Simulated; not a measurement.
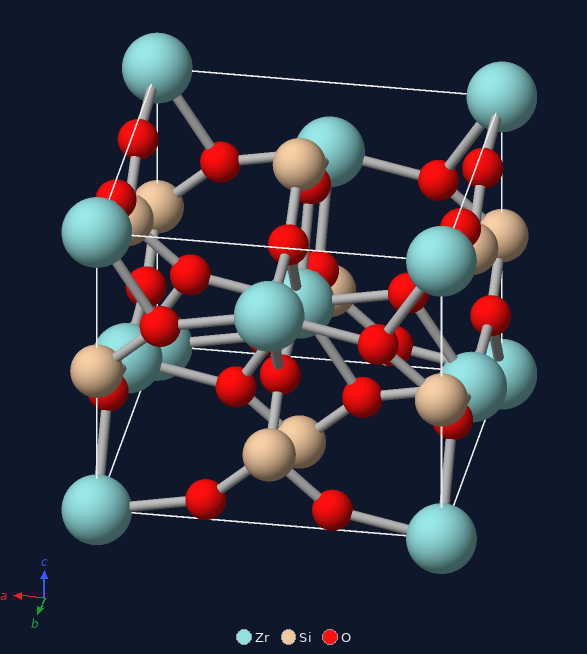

An orthographic ball-and-stick view of the structure, from a general direction. The parallelepiped is the conventional unit cell.

ZrSiO4, space group I4_1/amd (No. 141), a = 6.68 Å, b = 6.68 Å, c = 6.02 Å, α = 90.00°, β = 90.00°, γ = 90.00°.

Electronic-structure method: DFT PBE, scalar-relativistic, plane waves, PAW. Parameters: plane-wave cutoff 420 eV, k-points about 0.50 Å⁻¹ apart, Gaussian smearing of 0.02 eV, no spin polarisation.

Q: Classify it as metallic or gapped, with the value.

A: An insulator at this level, with a gap of 4.62 eV on the k-mesh (the true edges may lie between mesh points, so the gap can be somewhat smaller).

It derives from a structure listed in the Materials Project. The atoms were relaxed in a fixed cell with DFT PBE, scalar-relativistic, plane waves, PAW.

Time and hardware: a run of the PBE relaxation behind this (36 atoms in its input) took 28 s on 8 threads of Arm Neoverse V1, with a peak memory of 2.4 GiB. The host was shared, so the time is rough. The program was a development build.
